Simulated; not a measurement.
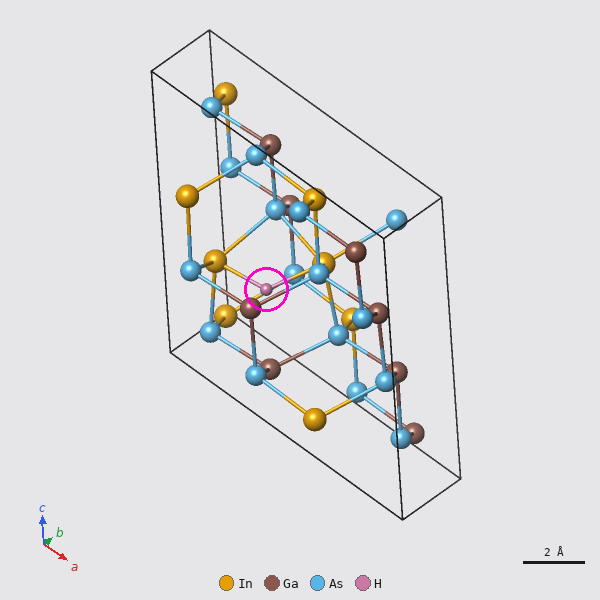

Ball-and-stick model, viewed slightly off an axis. Lines trace the edges of the supercell. The host is InGaAs2, in a cell of 32 sites, and the cell is neutral. A ring marks the defect's site.

What kind of defect was put in?

An interstitial hydrogen atom. It is bonded to two In in a bent arrangement at about 2.1 Å.

The atoms were relaxed in the host's cell with DFT PBE, scalar-relativistic, plane waves, PAW.

Cost: the PBE relaxation behind this (33 atoms in its input) took 16 min on 4 threads of Arm Neoverse V1, with a peak memory of 4.8 GiB. The machine was shared, so the time is rough. The program was a development build.
